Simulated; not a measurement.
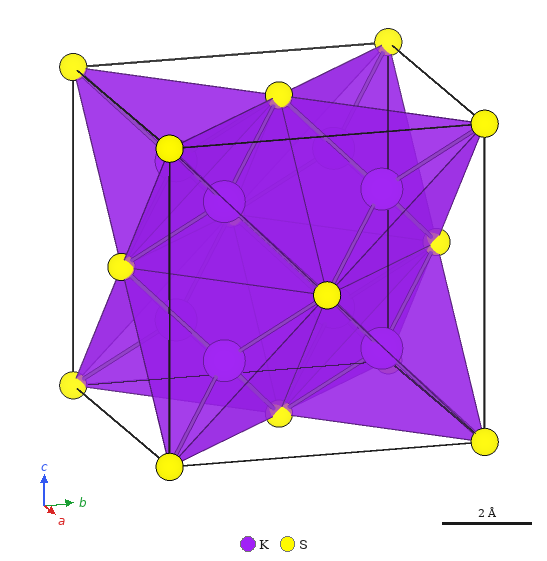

We look at a polyhedral model of the crystal slightly off an axis. Lines trace the edges of the conventional unit cell. Cell: a = 7.450 Å, b = 7.450 Å, c = 7.450 Å, α = 90.00°, β = 90.00°, γ = 90.00°.

What can be read from this drawing?

- The formula is K2S.
- Space group Fm-3m (No. 225), lattice face-centred cubic.
- This arrangement goes by the name antifluorite.
- There are 12 atoms in the cell: 8 K, 4 S.
- The polyhedra are KS4 tetrahedra; they share corners and edges.
- The neighbours of K are four S in a tetrahedral arrangement at about 3.2 Å. The coordination shell of S holds eight K in a cubic arrangement at about 3.2 Å.
- The bonds build a three-dimensional framework.

The cell started as a structure listed in the Materials Project, with elements exchanged, so it need not be a known form of the compound. The geometry was optimised with DFT PBE, scalar-relativistic, plane waves, PAW.

Run time: the PBE cell relaxation behind this (3 atoms in its input) needed 6.2 s (wall time) on one thread (processor not recorded). Launch command: `dft run input.yaml --threads 1 --pin off --max-ram 1331MiB --backend cpu --events-out ev --progress --plain --runs-dir out`. The program was a development build.
